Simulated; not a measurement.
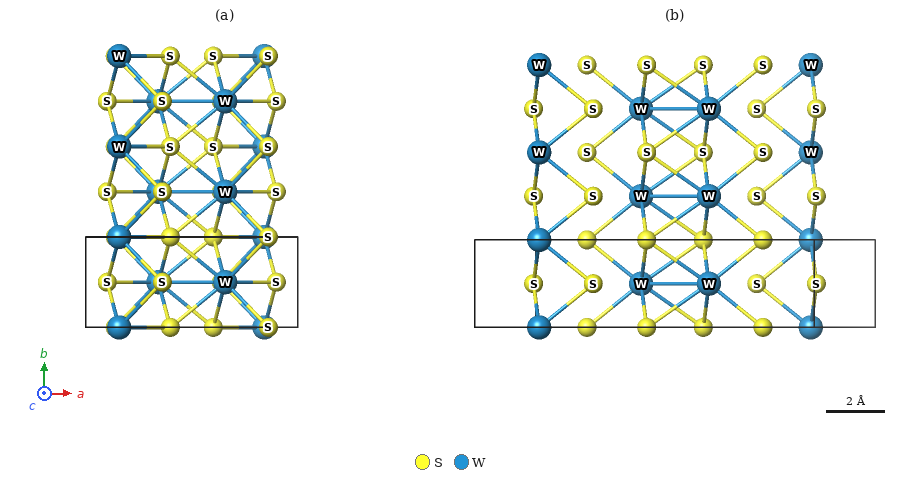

The structure of crystalline WS$_{2}$ (a generated structure, set up in C2/m) (coarse preliminary run) before (left) and after (right) a relaxation, at one scale.

A ball-and-stick model of the conventional cell (2 times the calculation's cell), repeated 1 × 3 × 1 with one cell outlined, seen along the c axis. Lengths and directions refer to the drawn axes.

Case: P → S on all its sites, cell and atoms relaxed.

These are results of DFT PBEsol, scalar-relativistic, plane waves, PAW, not measurements. Settings: plane-wave cutoff 420 eV; k-point mesh 8 × 8 × 4; occupations gaussian; smearing width 0.1 eV; no spin polarisation; cell and atoms relaxed; force threshold 0.05 eV/Å; at most 60 steps.

> What changed between the two?

The energy falls by 479 meV per atom in 19 accepted moves (22 points after the start). Largest force component: 1.3 eV/Å at the start, 0.03 eV/Å at the end. The pressure goes from 10.48 to 0.08 GPa. At 3 points the geometry stayed and the basis and grid were re-selected for the new cell (energy shift of 35.7 meV per atom at most each time). The largest moves relative to the cell, 0.49 Å, are those of S atoms. By element the largest moves are S 0.49 Å, W 0.38 Å. Cell: a 8.396 → 13.204 Å (+57.3 %), b 3.125 → 3.022 Å (−3.3 %), c 7.397 → 7.476 Å (+1.1 %), β 119.2° → 133.7°. Volume +27.3 %. Some distances before and after: S–W 2.501 → 4.635 Å, S–S 2.696 → 4.280 Å, S–S 2.172 → 3.616 Å, S–S 2.596 → 3.598 Å. Near contacts open, among them: S–S (2.17 → 3.62 Å), S–W (2.50 → 4.63 Å). Bond angles that change, for instance: W–S–W 115.8° → 84.1°, W–S–W 78.4° → 69.8°, W–S–W 114.4° → 110.1°. The space group stays C2/m (No. 12). The run took 4.6 min on 1 thread of Arm Neoverse V2, with other jobs on the host, peak memory 0.55 GiB.
